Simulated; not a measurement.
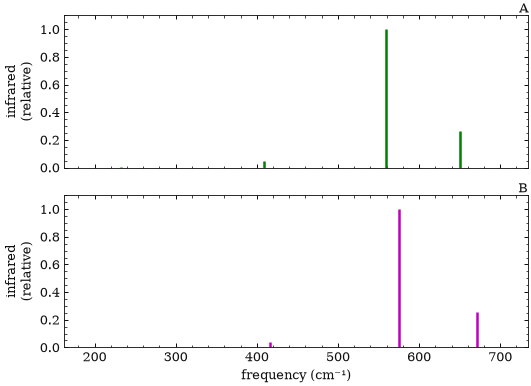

The figure compares two calculations of the infrared spectrum of the zone-centre phonons. The first is for AlGa₃N₄, space group P-43m (No. 215).

Cell as given: a = 4.468 Å, b = 4.468 Å, c = 4.468 Å, α = 90.00°, β = 90.00°, γ = 90.00°; 8 atoms.

Method: infrared-active and silent optical phonons at the zone centre of an insulator with atoms at rest in the given cell, intensity summed over the level, zero macroscopic field, imaginary frequencies are negative; PAW. Level: PBEsol, no spin polarisation.

wave cutoff 420 eV; k mesh 6×6×6; occupations fixed; pressure 0 GPa.

In the second, the cell is compressed by 2.0 % in volume, to 10.92 Å³/atom.

### Which of A and B is the second calculation, and what did the change do?

B. The strongest infrared line rises from 559.1 to 575.3 cm⁻¹ (+2.9 %) and the highest clear line rises from 650.6 to 671.7 cm⁻¹ (+3.2 %). The shift of the strongest infrared line amounts to a Grüneisen parameter of 1.41.

For both, limits of the calculation: response not fully shown to be converged on the k mesh.

Time and hardware: of two timed runs behind this (PBEsol phonon), the shorter took 2.1 min of wall time and the longer 5.2 min, on 2 threads of Intel Xeon 6975P-C (Granite Rapids) or Intel Xeon at 2.5 GHz (Skylake/Cascade Lake). The hosts were shared, so the times are rough. The program was a development build.
